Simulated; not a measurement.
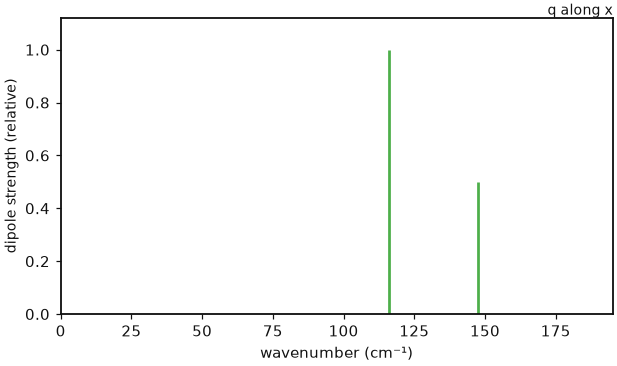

The figure shows the polar optical modes, transverse and longitudinal, approaching the zone centre along x. The spectrum is scaled to its strongest line.

Calculation: optical phonons of an insulator on the approach to the zone centre along x, y and z with the field of polar modes, imaginary frequencies are negative, field response on a mesh refined by the program; plane waves with PAW datasets. Level: PBEsol, no spin polarisation.

**For which of these solids was it computed?**
A. Na₂S, Fm-3m (No. 225), 23.9 Å³/atom
B. KCl, Fm-3m (No. 225), 29.0 Å³/atom
C. KI, Fm-3m (No. 225), 40.1 Å³/atom

C, KI: strongest line at 116.1, highest clear line at 147.4 cm⁻¹. The others give: KCl, strongest line at 155.0, highest clear line at 217.8 cm⁻¹; Na₂S, strongest line at 187.5, highest clear line at 271.3 cm⁻¹.

Timing: 3 timed runs behind this (PBEsol phonon) took 16 s to 2.5 min of wall time each, on one thread of Arm Neoverse N1 or Intel Xeon Platinum 8259CL (Skylake/Cascade Lake). The hosts were shared, so the times are rough. The program was a development build.
